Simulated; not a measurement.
# Al₂Ru: what the fields show

The calculation's input:

```
crystal:
  lattice:
    - [-1.5606788835, 1.5606788835, 4.2115520667]
    - [1.5606788835, -1.5606788835, 4.2115520667]
    - [1.5606788835, 1.5606788835, -4.2115520667]
  atoms:
    - { symbol: Al, position: [0.7886553921, 0.6226986232, 0.0775430382] }
    - { symbol: Al, position: [0.2464599505, 0.3813849814, -0.1082188241] }
    - { symbol: Ru, position: [-0.0351153426, -0.0040836046, 0.030675786] }
basis:
  ecutwfc: 420
kpoints:
  mp_grid: { grid: [16, 16, 16] }
hamiltonian:
  xc: pbesol
scf:
  occupations: { method: gaussian, width: 0.15 }
output:
  forces: true
  stress: true
  eigenvalues: true
  write_density: true
  write_potential: true
  elf: true
  volumetric_format: npy
relax:
  adjacent_minimum: "off"
  f_tol: 0.01
  max_steps: 80
  cell: { stress_tol: 0.1 }
```

Launched as:

```sh
dft run input.yaml --threads 2 --pin off --max-ram 5120MiB --backend cpu --events-out ev --progress --plain --runs-dir out
```

Below, planes, directions and counts refer to the conventional cell (a = 3.12 Å, b = 3.12 Å, c = 8.42 Å, α = 90.00°, β = 90.00°, γ = 90.00°).

The fields are those of the run's last geometry, not of the input's.

Space group I4/mmm; a structure from a database of computed crystals, not necessarily the ambient phase; changed on purpose from its base cell (all atoms moved at random, sigma 0.4 A a component; relaxed back); computed without spin polarisation.

These are results of DFT PBEsol, scalar-relativistic, plane waves, PAW, not measurements.

The density is the valence pseudo-density of a PAW calculation; it isn't the true density close to the nuclei.

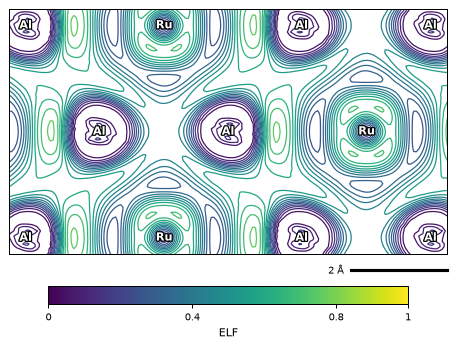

Figure 1. Electron localisation function on the (11̄0) plane of the conventional cell.

**What do the fields say about this system?**

- Atoms in the plane: Al and Ru.
- Al–Ru (2.58 Å): the ELF is about 0.40 at the midpoint.
- Al–Al (2.68 Å): the ELF is about 0.50 at the midpoint.
- Al–Ru (2.87 Å): the ELF is about 0.50 at the midpoint.
- The features right at Ru lie inside the PAW spheres, where the map follows smoothed inner orbitals and isn't to be read closely.

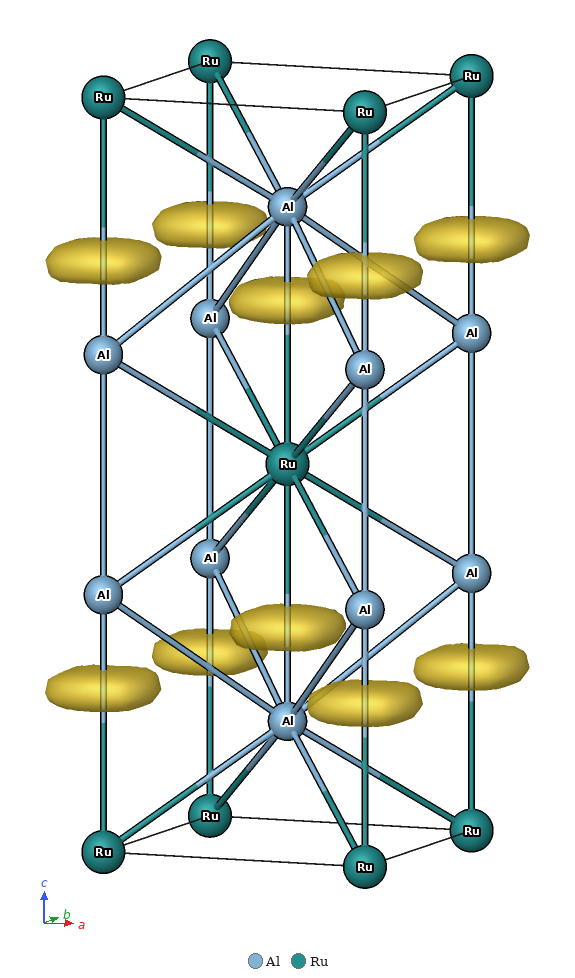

Figure 2. Isosurface of the ELF at 0.65 (yellow), seen slightly off an axis. Only the valence region is drawn (cores and ρ < 0.01 e/Å³ removed). Sticks mark near contacts.

**Identify the bonds, lone pairs and shells in this picture.**

At this value the surface marks out four lobes of the valence shell of Al pointing towards Ru (polar bonds), counted in one cell of 6 atoms. Regions shared between cells count once.

**Does the calculation make it a metal, or give it a gap?**

It has no gap at the Fermi level in this calculation.

Timing: the PBEsol cell relaxation behind this (3 atoms in its input) took 8.6 min of wall time on 2 threads of AMD EPYC 7R43 (Zen 3), with a peak memory of 1.8 GiB. The host was shared with other jobs. The program was a development build.
